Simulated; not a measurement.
Here is a crystal structure:

```
CELL_PARAMETERS angstrom
4.08782 0.00000 0.00000
0.00000 4.12912 0.00000
0.00000 0.00000 10.15592
ATOMIC_POSITIONS crystal
Ge 0.00000 0.00000 0.63974
Ge 0.00000 0.00000 0.36026
Sr 0.00000 0.00000 0.00000
Ni 0.50000 0.00000 0.25000
Ni 0.00000 0.50000 0.25000
Ge 0.50000 0.50000 0.13974
Ni 0.50000 0.00000 0.75000
Ni 0.00000 0.50000 0.75000
Ge 0.50000 0.50000 0.86026
Sr 0.50000 0.50000 0.50000
```

> Summarise the structure in words.

The stoichiometry is SrNi$_{2}$Ge$_{2}$. Strictly the space group is Immm (No. 71, within 0.01 Å). It is a distorted form of a body-centred tetragonal structure, space group I4/mmm (No. 139) within 0.25 Å: ThCr₂Si₂ type. The cell has 10 atoms, namely 2 Sr, 4 Ni, 4 Ge. The coordination shell of Sr holds ten Ge and eight Ni (3.23 to 3.66 Å to Ge, 3.26 to 3.27 Å to Ni). With all bonds counted the structure is a three-dimensional framework. Leaving out the bonds to Sr, what remains is NiGe layers parallel to (001).

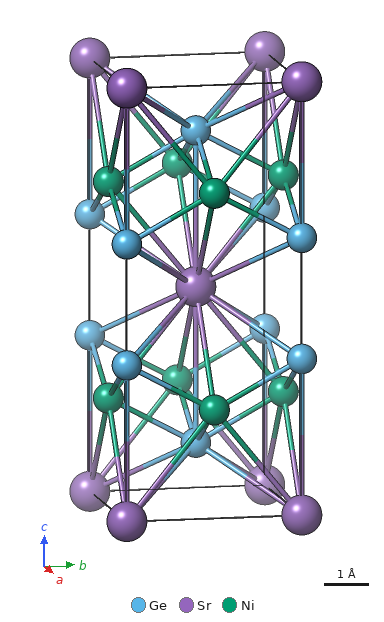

The figure gives a ball-and-stick picture of the atoms, viewed slightly off an axis. The frame is the drawn cell (a repeat of the simulation cell); atoms at its boundary are shown with their periodic copies.

The structure was taken from a structure listed in the Materials Project. The cell was then strained or its atoms displaced on purpose. The program was used for an electronic-structure calculation on it.

Run time: the PBEsol single point behind this (5 atoms in its input) took 3.8 min on one thread of Arm Neoverse V1, with a peak memory of 1.6 GiB. Command: `dft run input.yaml --threads 1 --pin off --max-ram 2560MiB --backend cpu --events-out ev --progress --plain --runs-dir out`. The host was shared with other jobs. The program was a development build.
